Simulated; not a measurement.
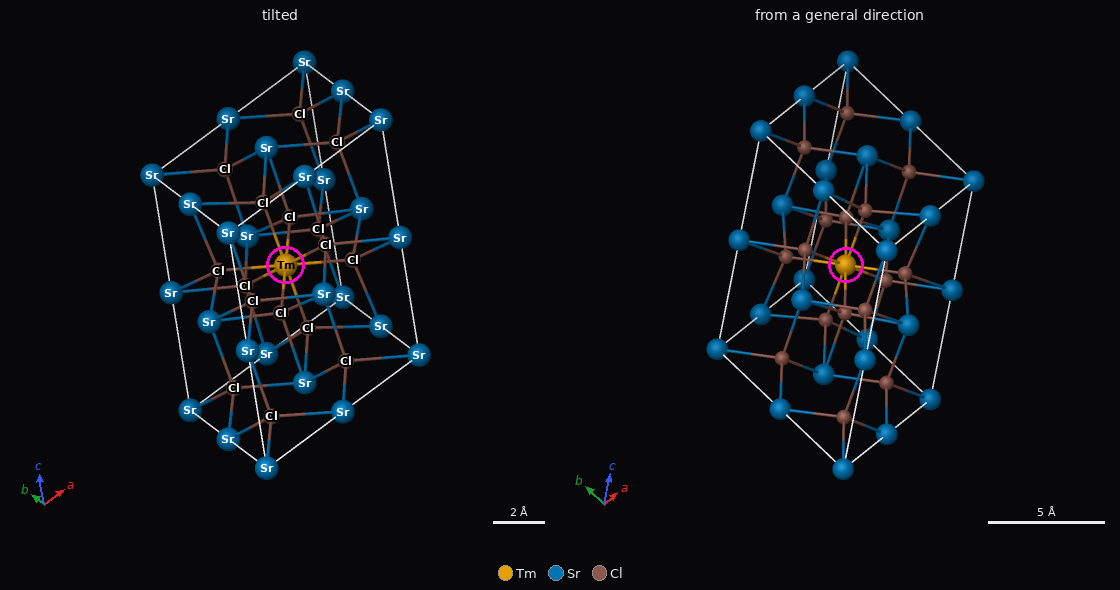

The figure gives a ball-and-stick picture of the atoms, viewed slightly off an axis and from a general direction. The parallelepiped is the supercell. The host is SrCl2, in a cell of 24 sites, and the cell carries a charge of +1. A ring marks the defect's site.

Name the defect and give its surroundings.

Answer. Thulium on a strontium site (a substitutional impurity). It is bonded to eight Cl in a cubic arrangement at about 2.8 Å.

The atoms were relaxed in the host's cell with DFT PBEsol+U, scalar-relativistic, plane waves, PAW.

Time and hardware: the PBEsol+U relaxation behind this took 33 s on 8 threads of Intel Xeon 6975P-C (Granite Rapids). Shared machine; development build.
